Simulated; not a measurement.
Geometry relaxation of Pt (part 3 of 3)

Continued. System: Pt (defect cell, 28 atoms in the cell). Method: DFT PBEsol, scalar-relativistic, plane waves, PAW, no spin polarisation; cutoff 420 eV, 4×4×4 k-mesh, Gaussian smearing of 0.1 eV. The structure derives from a Materials Project entry. It belongs to a series of runs on one base structure; here: Pt interstitial, charge +0, atoms relaxed at the host's cell.

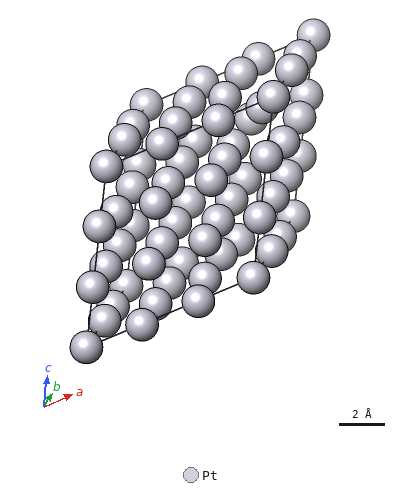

*The geometry at step 4 of the log (spheres-only view of the cell of the calculation, seen slightly off an axis).*

Trajectory as extended XYZ (Å, eV, eV/Å), 4 of the 6 frames kept, from step=1 to step=6
```
28
Lattice="0.0000 5.8770 -5.8770 5.8770 5.8770 0.0000 5.8770 0.0000 -5.8770" Properties=species:S:1:pos:R:3:forces:R:3 step=1 energy=-346712.50643
Pt    3.9180    3.9180   -7.8360   -0.0362   0.0899  -0.2255
Pt    5.8770    5.8770   -7.8360    0.1859  -0.4063   0.1773
Pt    7.8286    7.8967   -7.8908    1.7152  -0.5725  37.9899
Pt    9.7950    7.8360   -5.8770    0.1668   0.0015   0.1537
Pt    5.8770    3.9180   -5.8770   -0.5056  -0.2065  -0.3627
Pt    7.8360    5.8770   -5.8770    0.0375   0.5184  -0.5269
Pt    3.9180    0.0000   -3.9180   -0.0658  -0.1811  -0.0209
Pt    5.9427    1.8861   -3.8374  -43.0530  -3.2578  -0.1053
Pt    7.7339    3.9632   -4.0101    0.7764  28.7790  -1.1581
Pt    7.8360    9.7950   -5.8770   -0.0646  -0.0423  -0.0886
Pt    3.9180    5.8770   -5.8770    0.3247  -0.1163  -0.4910
Pt    5.8770    7.8360   -5.8770    0.1224   0.0288  -0.1490
Pt    1.9590    1.9590   -3.9180    0.0470   0.0008  -0.0568
Pt    3.9180    3.9180   -3.9180    0.8505  -0.9565  -0.0220
Pt    5.8770    5.8770   -3.9180   -0.0537   0.0513   0.0288
Pt    1.9590    0.0000   -1.9590    0.0005  -0.3172  -0.1703
Pt    3.9180    1.9590   -1.9590    0.1545   0.0415  -0.1240
Pt    5.8770    3.9180   -1.9590   -0.1844   0.2639   0.1541
Pt    0.0000    3.9180   -3.9180    0.0370   0.2010  -0.0122
Pt    2.1313    5.8411   -3.8896    0.0669 -16.9009  -0.5441
Pt    3.9464    7.7951   -3.9034   18.7265  -0.0972  -0.5122
Pt    0.0000    1.9590   -1.9590   -0.0483   0.0430   0.0962
Pt    1.9590    3.9180   -1.9590   -0.0664   0.0018   0.0577
Pt    3.9180    5.8770   -1.9590    0.4100  -0.1050   0.7428
Pt    0.0000    0.0000    0.0000    0.1953  -0.0035   0.2115
Pt    1.9593    1.9518   -0.0484    0.6642  -0.8071 -19.1775
Pt    3.9180    3.9180    0.0000    0.0705  -0.0859   0.1136
Pt    7.7742    7.9086   -9.7648   19.5267  -5.9650 -15.9786
28
Lattice="0.0000 5.8770 -5.8770 5.8770 5.8770 0.0000 5.8770 0.0000 -5.8770" Properties=species:S:1:pos:R:3:forces:R:3 step=3 energy=-346737.34602
Pt    3.9096    3.9148   -7.8463   -0.0711  -0.0352  -0.1269
Pt    5.8860    5.8827   -7.8426    0.1010  -0.0849   0.0539
Pt    7.8160    7.8833   -7.5934    0.0914  -0.2359   4.0056
Pt    9.8049    7.8372   -5.8778    0.0753  -0.0402  -0.0400
Pt    5.8787    3.9113   -5.8723   -0.0634  -0.1053  -0.0587
Pt    7.8335    5.8946   -5.8972    0.0420   0.1348  -0.2685
Pt    3.9152   -0.0138   -3.9194   -0.1111  -0.2016  -0.0367
Pt    5.6241    1.9117   -3.8565   -3.8923   0.0161  -0.2970
Pt    7.7566    4.2281   -3.9614    0.5319   3.5356   0.2729
Pt    7.8373    9.8017   -5.8724    0.0510   0.1580   0.0152
Pt    3.9075    5.8852   -5.8726    0.0480   0.0477  -0.0305
Pt    5.8761    7.8424   -5.8792   -0.0839   0.0060  -0.1061
Pt    1.9572    1.9589   -3.9151    0.0260  -0.0269  -0.0261
Pt    3.9499    3.8842   -3.9168    0.2224   0.0120  -0.0282
Pt    5.8646    5.8799   -3.9142   -0.2648  -0.0442  -0.0560
Pt    1.9560   -0.0217   -1.9667    0.0520  -0.1295   0.0841
Pt    3.9196    1.9577   -1.9530    0.0367  -0.0528   0.1909
Pt    5.8736    3.9195   -1.9509    0.0057  -0.0031  -0.0291
Pt    0.0139    3.9432   -3.9170   -0.0771   0.1147  -0.0254
Pt    2.0642    5.5910   -3.8867   -0.5852  -3.3542  -0.1102
Pt    4.2355    7.8144   -3.8943    3.8559   0.4069  -0.0801
Pt   -0.0063    1.9628   -1.9555   -0.1798   0.0014   0.1292
Pt    1.9564    3.9221   -1.9563    0.0474   0.1322   0.1453
Pt    3.9115    5.8821   -1.9490    0.0660   0.0715   0.0949
Pt    0.0094    0.0081    0.0178    0.1082   0.0388   0.1060
Pt    1.9376    1.9486   -0.3357    0.0625  -0.0963  -3.6862
Pt    3.9048    3.9082    0.0191   -0.0710  -0.0822   0.0781
Pt    7.8776    7.8590   -9.8571   -0.0240  -0.1833  -0.1703
28
Lattice="0.0000 5.8770 -5.8770 5.8770 5.8770 0.0000 5.8770 0.0000 -5.8770" Properties=species:S:1:pos:R:3:forces:R:3 step=4 energy=-346738.43818
Pt    3.9077    3.9052   -7.8510    0.0024   0.0187   0.0255
Pt    5.8918    5.8923   -7.8540    0.0202  -0.0147   0.0478
Pt    7.8375    7.8388   -7.4610    0.0167  -0.0272   0.2001
Pt    9.8132    7.8357   -5.8927   -0.0647   0.0128   0.0735
Pt    5.8963    3.9069   -5.8639   -0.0676  -0.0041  -0.0147
Pt    7.8347    5.8639   -5.8922    0.0264   0.0699   0.0494
Pt    3.9354   -0.0156   -3.9193   -0.0951   0.0861  -0.0041
Pt    5.5070    1.9557   -3.9177   -0.1934   0.0144  -0.0125
Pt    7.8413    4.2890   -3.9223   -0.0182   0.2047   0.0370
Pt    7.8419    9.8136   -5.8999   -0.0233  -0.0883   0.0857
Pt    3.9055    5.8923   -5.8645    0.0358  -0.0201  -0.0117
Pt    5.8624    7.8382   -5.8969    0.0792   0.0014   0.0638
Pt    1.9587    1.9642   -3.9183   -0.0190   0.0075   0.0189
Pt    3.9437    3.9308   -3.9158   -0.0745  -0.0670  -0.0270
Pt    5.8626    5.8575   -3.9192    0.0864   0.0885   0.0149
Pt    1.9597   -0.0145   -1.9454    0.0098   0.0697  -0.0776
Pt    3.9380    1.9576   -1.9427   -0.0637   0.0279  -0.0810
Pt    5.8964    3.9053   -1.9731   -0.0356   0.0178   0.0010
Pt   -0.0190    3.9419   -3.9188    0.1370  -0.1009   0.0002
Pt    1.9687    5.4898   -3.9236   -0.0384  -0.1806   0.0228
Pt    4.3041    7.8391   -3.9215    0.2281  -0.0119   0.0260
Pt   -0.0199    1.9583   -1.9363    0.1177   0.0269  -0.1299
Pt    1.9622    3.9402   -1.9399   -0.0250  -0.0958  -0.0965
Pt    3.9036    5.8927   -1.9771    0.0318  -0.0013   0.0389
Pt    0.0180    0.0168    0.0129   -0.0090  -0.0268  -0.0139
Pt    1.9627    1.9662   -0.3789   -0.0093  -0.0383  -0.2882
Pt    3.9105    3.9108    0.0093   -0.0045  -0.0070  -0.0145
Pt    7.8463    7.8242   -9.7986   -0.0500   0.0375   0.0661
28
Lattice="0.0000 5.8770 -5.8770 5.8770 5.8770 0.0000 5.8770 0.0000 -5.8770" Properties=species:S:1:pos:R:3:forces:R:3 step=6 energy=-346738.44741
Pt    3.9082    3.9060   -7.8503    0.0013  -0.0019  -0.0034
Pt    5.8934    5.8912   -7.8504    0.0022  -0.0030  -0.0030
Pt    7.8399    7.8365   -7.4543   -0.0034   0.0004  -0.0056
Pt    9.8129    7.8366   -5.8928    0.0004   0.0010  -0.0012
Pt    5.8932    3.9060   -5.8652    0.0037  -0.0015  -0.0004
Pt    7.8395    5.8632   -5.8925   -0.0032  -0.0007  -0.0032
Pt    3.9358   -0.0137   -3.9196    0.0035  -0.0015   0.0013
Pt    5.4976    1.9598   -3.9197    0.0038  -0.0011   0.0011
Pt    7.8394    4.3015   -3.9194    0.0001  -0.0083  -0.0006
Pt    7.8392    9.8101   -5.8932    0.0005   0.0033  -0.0020
Pt    3.9084    5.8908   -5.8653   -0.0021   0.0027   0.0006
Pt    5.8659    7.8370   -5.8931   -0.0015  -0.0023   0.0006
Pt    1.9621    1.9600   -3.9193    0.0014  -0.0015  -0.0008
Pt    3.9357    3.9330   -3.9196    0.0033   0.0011   0.0022
Pt    5.8659    5.8632   -3.9192    0.0009  -0.0022  -0.0007
Pt    1.9626   -0.0135   -1.9463   -0.0022  -0.0027   0.0030
Pt    3.9361    1.9599   -1.9462   -0.0014  -0.0006   0.0016
Pt    5.8935    3.9056   -1.9737    0.0018   0.0008  -0.0008
Pt   -0.0111    3.9332   -3.9196   -0.0057   0.0032   0.0016
Pt    1.9625    5.4942   -3.9196   -0.0020   0.0074   0.0003
Pt    4.3047    7.8365   -3.9193   -0.0053   0.0040  -0.0031
Pt   -0.0114    1.9602   -1.9456    0.0000  -0.0028  -0.0001
Pt    1.9620    3.9332   -1.9458    0.0010   0.0034   0.0020
Pt    3.9080    5.8908   -1.9737    0.0014  -0.0002  -0.0008
Pt    0.0165    0.0138    0.0114    0.0019   0.0003   0.0004
Pt    1.9625    1.9596   -0.3847    0.0009   0.0017   0.0107
Pt    3.9085    3.9060    0.0111   -0.0015  -0.0030   0.0045
Pt    7.8396    7.8361   -9.7964    0.0004   0.0037  -0.0039
```

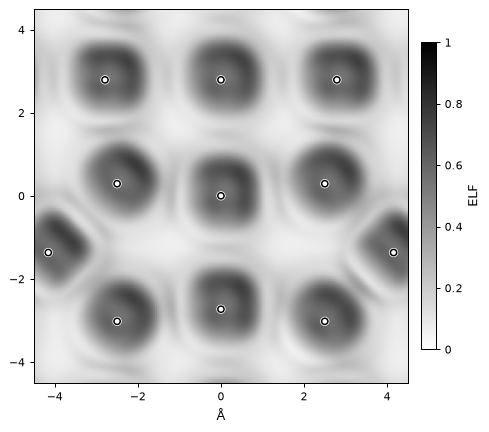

*ELF on the (101) plane of the calculation cell. Circles mark the nuclei in the plane (Pt).*

Atoms in the plane: Pt. Pt–Pt (2.34 Å): the ELF is about 0.35 at the midpoint, which marks nearly free electrons, as in a simple metal. Pt–Pt (2.52 Å): the ELF is about 0.35 at the midpoint; no shared electron pair. The strong features right at Pt lie inside the PAW spheres (semicore, d or f shells) and say nothing about bonding. The plotted fields are those of the smooth pseudo-waves, so they aren't physical inside the PAW spheres.

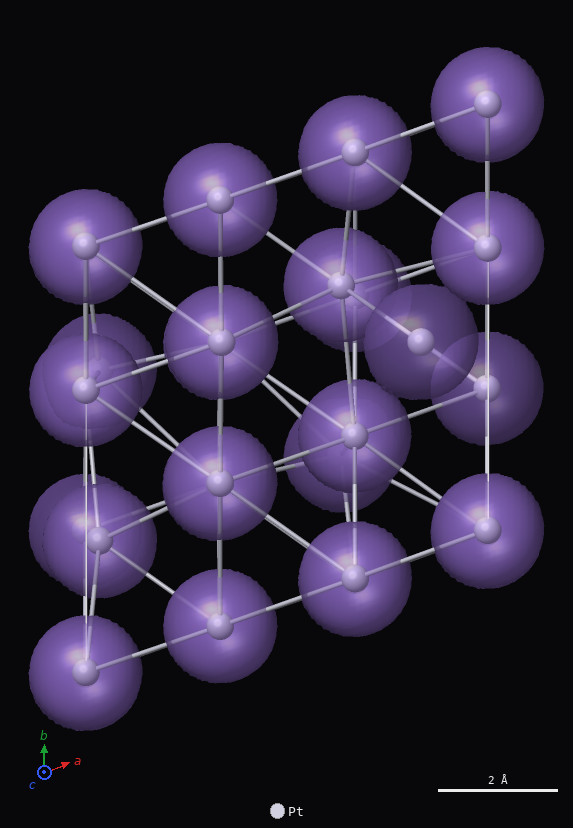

*Isosurface of the valence electron density at 1 e/Å³ (purple), seen along the c axis. Sticks mark near contacts. The outline is the calculation cell.*

At this value the density breaks into separate islands; it holds about 75 % of the electrons treated as valence (semicore included). It is pinched off along the Pt–Pt (2.34 Å) and Pt–Pt (2.52 Å) contacts. On the grid the lowest density along these lines, outside the cores, is 0.87 e/Å³ (Pt–Pt, 2.34 Å) and 0.61 e/Å³ (Pt–Pt, 2.52 Å).

This output came from the following input.

Input file
```yaml
crystal:
  lattice:
    - [0.0, 5.8769744843, -5.8769744843]
    - [5.8769744843, 5.8769744843, 0.0]
    - [5.8769744843, 0.0, -5.8769744843]
  atoms:
    - { symbol: Pt, position: [0.6666666667, 0.0, 0.6666666667] }
    - { symbol: Pt, position: [0.6666666667, 0.3333333333, 0.6666666667] }
    - { symbol: Pt, position: [0.6771237535, 0.6665466893, 0.6655395759] }
    - { symbol: Pt, position: [0.3333333333, 1.0, 0.6666666667] }
    - { symbol: Pt, position: [0.3333333333, 0.3333333333, 0.6666666667] }
    - { symbol: Pt, position: [0.3333333333, 0.6666666667, 0.6666666667] }
    - { symbol: Pt, position: [0.0, 0.0, 0.6666666667] }
    - { symbol: Pt, position: [-0.0186498068, 0.339577075, 0.6716119079] }
    - { symbol: Pt, position: [0.0203604754, 0.6539952786, 0.6619746753] }
    - { symbol: Pt, position: [0.6666666667, 1.0, 0.3333333333] }
    - { symbol: Pt, position: [0.6666666667, 0.3333333333, 0.3333333333] }
    - { symbol: Pt, position: [0.6666666667, 0.6666666667, 0.3333333333] }
    - { symbol: Pt, position: [0.3333333333, 0.0, 0.3333333333] }
    - { symbol: Pt, position: [0.3333333333, 0.3333333333, 0.3333333333] }
    - { symbol: Pt, position: [0.3333333333, 0.6666666667, 0.3333333333] }
    - { symbol: Pt, position: [0.0, 0.0, 0.3333333333] }
    - { symbol: Pt, position: [0.0, 0.3333333333, 0.3333333333] }
    - { symbol: Pt, position: [0.0, 0.6666666667, 0.3333333333] }
    - { symbol: Pt, position: [0.6666666667, 0.0, 0.0] }
    - { symbol: Pt, position: [0.6465435609, 0.3473530648, 0.0152996342] }
    - { symbol: Pt, position: [0.6595362059, 0.6668402225, 0.0046553148] }
    - { symbol: Pt, position: [0.3333333333, 0.0, 0.0] }
    - { symbol: Pt, position: [0.3333333333, 0.3333333333, 0.0] }
    - { symbol: Pt, position: [0.3333333333, 0.6666666667, 0.0] }
    - { symbol: Pt, position: [0.0, 0.0, 0.0] }
    - { symbol: Pt, position: [0.0034794798, 0.328626409, 0.0047592684] }
    - { symbol: Pt, position: [0.0, 0.6666666667, 0.0] }
    - { symbol: Pt, position: [0.8422024599, 0.5034820904, 0.8193404244] }
basis:
  ecutwfc: 420
  xc_grid: 2
kpoints:
  mp_grid: { grid: [4, 4, 4], shift: [0.0, 0.0, 0.0] }
hamiltonian:
  xc: pbesol
scf:
  occupations: { method: gaussian, width: 0.1 }
output:
  forces: true
  stress: false
  eigenvalues: true
  write_density: true
  write_potential: true
  elf: true
  volumetric_format: npy
relax:
  adjacent_minimum: "off"
  f_tol: 0.025
  max_steps: 45
```

Launched with:
```bash
dft run input.yaml --threads 4 --pin off --max-ram 8192MiB --backend cpu --events-out ev --progress --plain --runs-dir out
```

Summary

| quantity | value |
| --- | --- |
| outcome | converged |
| electrons treated | 504 |
| free energy | −346738.4474 eV |
| Fermi energy | 24.585 eV |
| gap on the k-point mesh | none (metallic) |
| final volume | 405.97 Å³ |
| largest force (length of the vector) at the end | 0.011 eV/Å |
| hardware | 4 threads of Intel Xeon @ 2.70GHz, 189 GiB of memory available, shared host |
| wall time | 18 min (CPU time 72 min) |
| peak memory | 4.4 GiB |

Notes

Spin–orbit coupling is left out, which matters for Pt.
